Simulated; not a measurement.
# ZnS: 5 runs along one coordinate

System: ZnS (2 atoms in the cell).
Method: Kohn-Sham DFT of a periodic cell, B3LYP, built-in PAW, no spin polarisation.

The 5 runs differ only in the geometry, by an even scaling of the cell at fixed fractional positions. The structure derives from an entry of the Crystallography Open Database.

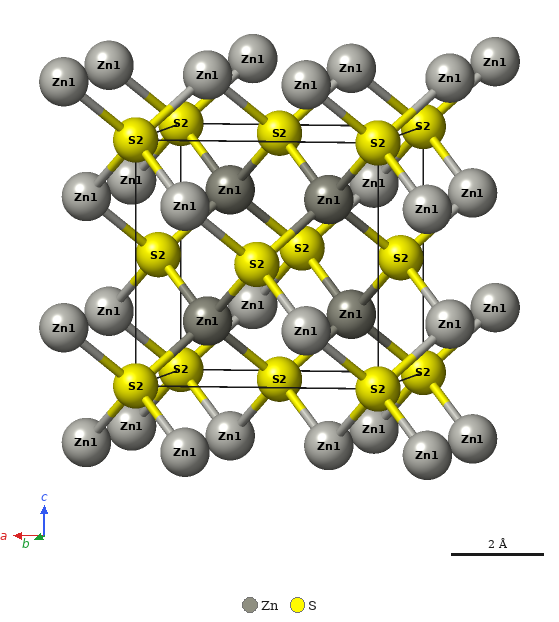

Figure 1. The structure of run 3 (ball-and-stick view of the cell 4 times as large as that of the calculation, set on its symmetry axes, seen at an oblique angle; neighbours outside the cell are drawn fainter; atoms are numbered from 1 in the order of the input).

**Input of run 3**
```yaml
crystal:
  lattice:
    - [0.0, 2.6838652254, 2.6838652254]
    - [2.6838652254, 0.0, 2.6838652254]
    - [2.6838652254, 2.6838652254, 0.0]
  atoms:
    - { symbol: Zn, position: [0.75, 0.75, 0.75] }
    - { symbol: S, position: [0.0, 0.0, 0.0] }
hamiltonian:
  xc: b3lyp
  pseudopotentials: { kind: paw }
kpoints:
  mp_grid: { grid: [6, 6, 6] }
scf:
  occupations: { method: fermi_dirac, width: 0.01 }
output:
  forces: true
  stress: true
  eigenvalues: true
```

Command:
```bash
dft run input.yaml --threads 1 --pin off --max-ram 2560MiB --backend cpu --events-out ev --progress --plain --runs-dir out
```

Lattice vectors (Å) and fractional positions of run 3:
```
   0.000000    2.683865    2.683865
   2.683865    0.000000    2.683865
   2.683865    2.683865    0.000000
Zn  0.750000  0.750000  0.750000
S   0.000000  0.000000  0.000000
```

Run 2 differs from it as follows:
```diff
-    - [0.0, 2.6838652254, 2.6838652254]
-    - [2.6838652254, 0.0, 2.6838652254]
-    - [2.6838652254, 2.6838652254, 0.0]
+    - [0.0, 2.6654820099, 2.6654820099]
+    - [2.6654820099, 0.0, 2.6654820099]
+    - [2.6654820099, 2.6654820099, 0.0]
```

**Results, with one run withheld**

```csv
run,volume per atom (Å³),"free energy per atom, from the lowest run given (meV)",pressure (GPa),gap on the mesh (eV)
1,18.543,56.67,9.78,3.93
2,18.938,?,?,?
3,19.332,19.07,5.62,3.71
4,19.727,7.46,3.85,3.60
5,20.121,0.00,2.23,3.50
```

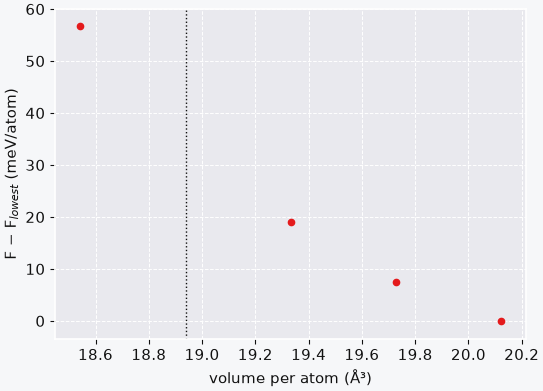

Figure 2. Free energy per atom of the runs given; the dotted line marks run 2.

What should run 2 give?

A quadratic polynomial in V^(−2/3) (the Birch–Murnaghan form), fitted to the 4 runs given, misses them by at most 0.02 meV per atom. With x = V^(−2/3) − 0.13843 Å⁻², it reads F = 16.244 + 6877.6 x + 5.802e+05 x² (meV per atom). At run 2 it gives 35.31 meV per atom, and the run itself gives 35.30. The slope of the fit gives a pressure −dF/dV of 7.60 GPa there, and the run prints 7.60 GPa. The fit has no minimum inside this range. The gap on the mesh goes, without turning, from 3.93 eV in run 1 to 3.50 eV in run 5; run 2 has 3.82 eV. These are gaps of this functional on this mesh, which can miss the band edges; they aren't the measured gap.

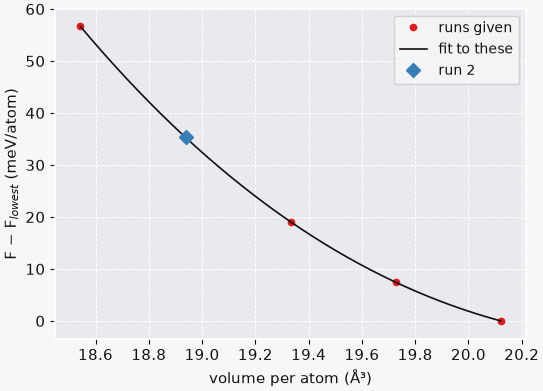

Figure 3. The fit and the withheld run.

**Output, shortened to warnings, some set-up lines, iterations and results (run 2)**
```
Warning: output.stress: scf.convergence.dr2_threshold = 1e-7 eV (the SCF's general default) is looser than the 2e-10 eV advised for a printed stress (1e-10 eV for each atom of the cell: 2). What an SCF threshold leaves in a stress goes as its square root, and in the free energy as the threshold itself, and one threshold admits the most on a small cell: of the crystals measured, under no hybrid …
Warning: output.stress: scf.exx.energy_threshold = 1e-6 eV is looser than the 2e-8 eV advised for a stress under a hybrid functional (1e-8 eV for each atom of the cell: 2). Every SCF of the exchange loop can meet its threshold on dr2 while the loop round them stops early: no threshold on dr2 bounds what that leaves in the stress. Set scf.exx.energy_threshold to 2e-8 eV or tighter. The threshold …
Basis set: ecut = 420 eV, 725 PW (Γ), exchange–correlation on 54×54×54 points (8 copies of the dense FFT grid, shifted against one another)
Symmetry: 24 space group operations
k-points: 16 of 216 (time reversal used)
Initial density: superposition of atomic densities (neutral atoms: chi_scale 0, normalization atom), corrected by the library's trained network
[...]
SCF iter   1: F=—  HF=-4234.209059 eV  |F-HF|=—  |Δ(HF+E_count)|=         —  Δρ=5.97e-3  dr2=1.51e-2  ethr=1.77e-3  ⟨swp⟩=10.1  Hψ=1092  notcnv=0
SCF iter   2: F=—  HF=-4234.203694 eV  |F-HF|=—  |Δ(HF+E_count)|=   5.37e-3  Δρ=2.02e-3  dr2=7.07e-4  ethr=3.42e-6  ⟨swp⟩=4.1  Hψ=1126  notcnv=0  defer=1
SCF iter   3: F=-4234.203226 eV  HF=-4234.203406 eV  |F-HF|=1.79e-4  |Δ(HF+E_count)|=   2.88e-4  Δρ=7.14e-4  dr2=2.09e-4  ethr=3.42e-6  ⟨swp⟩=4.0  Hψ=533  notcnv=0
SCF 1 stopped early in 3 iterations: F = -4234.203226 eV  dr2 = 2.09e-4
SCF iter   1: F=—  HF=-4235.790232 eV  |F-HF|=—  |Δ(HF+E_count)|=         —  Δρ=1.75e-2  dr2=6.24e-2  ethr=1.16e-5  ⟨swp⟩=5.2  Hψ=977  notcnv=0
[... 8 lines ...]
SCF iter   1: F=—  HF=-4235.775589 eV  |F-HF|=—  |Δ(HF+E_count)|=         —  Δρ=6.75e-5  dr2=1.22e-6  ethr=4.15e-7  ⟨swp⟩=3.2  Hψ=477  notcnv=0
SCF iter   2: F=—  HF=-4235.775589 eV  |F-HF|=—  |Δ(HF+E_count)|=   6.17e-8  Δρ=1.06e-5  dr2=8.28e-8  ethr=5.05e-9  ⟨swp⟩=3.9  Hψ=546  notcnv=0
SCF iter   3: F=—  HF=-4235.775590 eV  |F-HF|=—  |Δ(HF+E_count)|=   3.74e-7  Δρ=1.32e-5  dr2=3.28e-8  ethr=1.07e-10  ⟨swp⟩=4.2  Hψ=669  notcnv=0
SCF iter   4: F=-4235.775589 eV  HF=-4235.775589 eV  |F-HF|=1.18e-9  |Δ(HF+E_count)|=   2.60e-8  Δρ=1.49e-6  dr2=1.66e-9  ethr=1.07e-10  ⟨swp⟩=4.0  Hψ=523  notcnv=0
SCF 3 converged in 4 iterations: F = -4235.775589 eV  dr2 = 1.66e-9
  Residual-converged pass: ⟨swp⟩=3.0  Hψ=387  notcnv=0  max |occ|·‖R‖ = 2.0e-6 eV (tolerance 2.4e-6 eV)  dr2=1.69e-9  dr2_onsite=1.03e-9  max |Δocc| = 0.0e0
hybrid outer 2: dexx = +3.796e-7 eV, tail = 9.45e-9 eV, Δε = 2.11e-3 eV (about 6.57e-5 eV left of the loop's levels)
hybrid SCF converged: 2 outer / 12 inner (+3 warm-up), last move |dexx| = 3.80e-7 eV, tail = 9.45e-9 eV
Stability not checked: this state was not tested for a lower state beside it, because the functional holds exact exchange (a hybrid, or Hartree-Fock), whose exchange loop this test does not read (fock_operator; see scf.lower_state_search)
Free energy (F): -4235.775589 eV
Frozen-core exchange: fock
Harris-Foulkes:  -4235.775589 eV  (|F-HF|=1.18e-9)
Internal energy: -4235.775589 eV  (E = F + TS)
E sigma→0 (E₀):  -4235.775589 eV
Fermi energy:    7.526817 eV
--- Per-component energies (eV) ---
  E_band       = -17.430892
  E_kinetic    = 240.583998
  E_local      = -2023.913173  (includes V_loc(G=0)·N_el)
  E_nonlocal   = 645.363384
  E_hartree    = 852.187588
  E_xc         = -191.922688
  E_vxc        = -113.553551  (∫ρ·V_xc dr)
  E_exx        = -48.595651  (= α·E_x^exact, valence–valence)
  E_paw        = -2439.385323  (= ΣΔE_a)
  E_vpaw       = -373.095589  (= ΣTr[D̂ρ^β])
  E_aug_tail   = -0.000390  (compensation charges beyond the density's cutoff)
  E_ewald      = -1270.551007
  E_core_change = 0.457671  (= ΣΔE_core)
  E_smearing   = -0.000000  (= −TS)
  E_closure    = 0.000000  (closes the sum)
  Σ components = -4235.775589   (vs F -4235.775589, Δ=0.00e0)
--- Forces (eV/Å), atoms counted from 1 ---
  atom   1  Zn     0.00000000    -0.00000000     0.00000000
  atom   2  S     -0.00000000     0.00000000     0.00000000
  max |Σ_I F_I| component: 5.55e-17 eV/Å
--- Stress (GPa, compression-positive) ---
        7.596294       0.000000      -0.000000
       -0.000000       7.596294       0.000000
       -0.000000       0.000000       7.596294
  P = ⅓ Tr σ = 7.5963 GPa (75.963 kbar)
```

The program warns: the exchange loop's threshold is looser than advised for the stress; the SCF threshold is looser than advised for the printed stress. Points of doubt noted for this run: forces on files of another functional.

Cost: 5 timed runs behind this (B3LYP single point; inputs of 2 atoms) took 29 to 31 s of wall time each (median 30 s), on one thread of Arm Neoverse V1. The hosts were shared with other jobs. The program was a development build.
